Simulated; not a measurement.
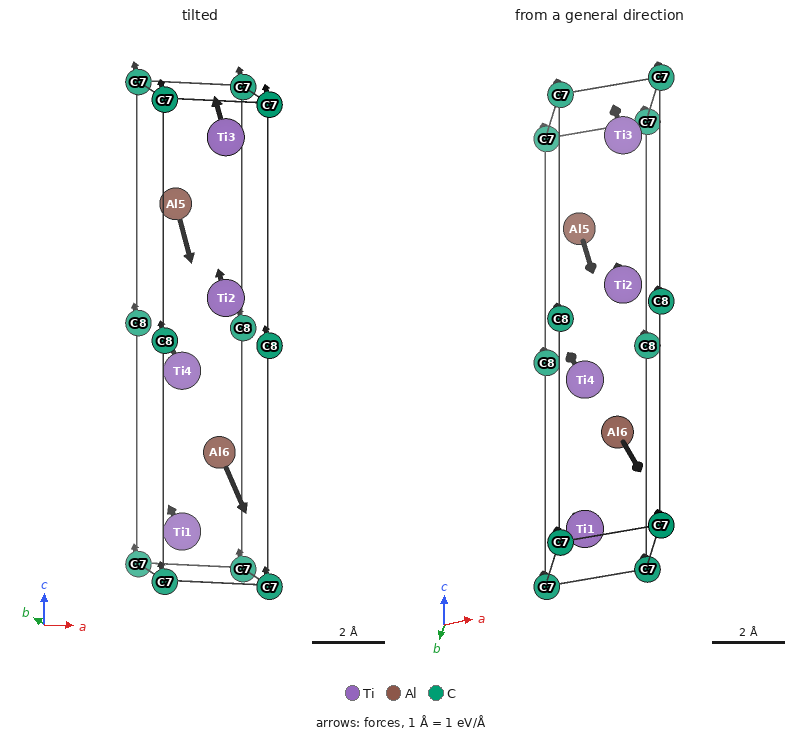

Spheres-only drawing of the structure, looking slightly off an axis and from a general direction. The simulation cell is outlined; an atom on or near a face, edge or corner is repeated at each equivalent position. The arrows are the computed forces on the atoms.

System: Ti₂AlC. Computed with DFT PBEsol, scalar-relativistic, plane waves, PAW. Settings: plane-wave cutoff 420 eV, a 12×12×4 mesh of k-points, Gaussian smearing of 0.15 eV, no spin polarisation.

Q: Are the atoms in equilibrium?

A: No. The atoms still feel forces of up to about 1.5 eV/Å, far above a usual threshold of 0.01 to 0.03 eV/Å.

Starting structure: a structure listed in the Materials Project. The cell was then strained or its atoms displaced on purpose. A calculation with the program used it as input.

Cost: the PBEsol single point behind this (8 atoms in its input) needed 53 s of wall time on 2 threads of Arm Neoverse V2, with a peak memory of 1 GiB. The host was shared with other jobs. The program was a development build.
